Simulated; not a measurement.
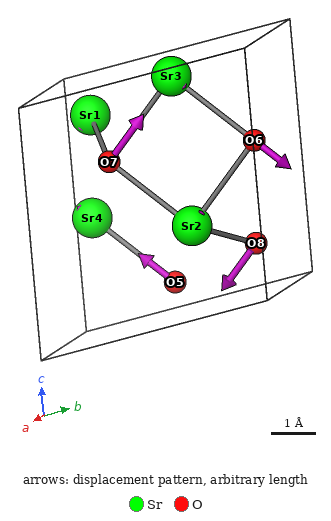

One vibrational mode of solid SrO at the zone centre of a doubled cell. The purple arrows give the relative displacements of the atoms. The picture is a ball-and-stick view of the cell of the calculation, seen slightly off an axis.

Theory: DFT PBEsol, scalar-relativistic, plane waves, PAW. Set-up: plane-wave cutoff 420 eV; k-point mesh 6 × 6 × 6; occupations gaussian; smearing width 0.05 eV; no spin polarisation.

Frequencies are those without the non-analytic (LO–TO) term.

Question: What mode is this, and where does it lie in the spectrum?

Answer: This is a doubly degenerate mode (one member of the set is drawn) at 34.5 meV, level 7 of 12, counted from below (the three translations aside). Atoms of one kind move against one another, with no net shift of any sublattice; it stretches the O–Sr bonds (2.55 Å); the kinetic energy is shared as O 98 %, Sr 2 %. It changes sign from one half of the doubled cell to the other: it belongs to the zone boundary, q = (0, 1/2, 1/2) in the reciprocal vectors of the undoubled cell.

Timing: the PBEsol phonon run behind this took 2.3 min (wall time) on 2 threads of Arm Neoverse V1, with a peak memory of 0.8 GiB. The command was `dft run input.yaml --threads 2 --pin off --max-ram 5120MiB --backend cpu --events-out ev --progress --plain --runs-dir out`. The host was shared, and the program was a development build.
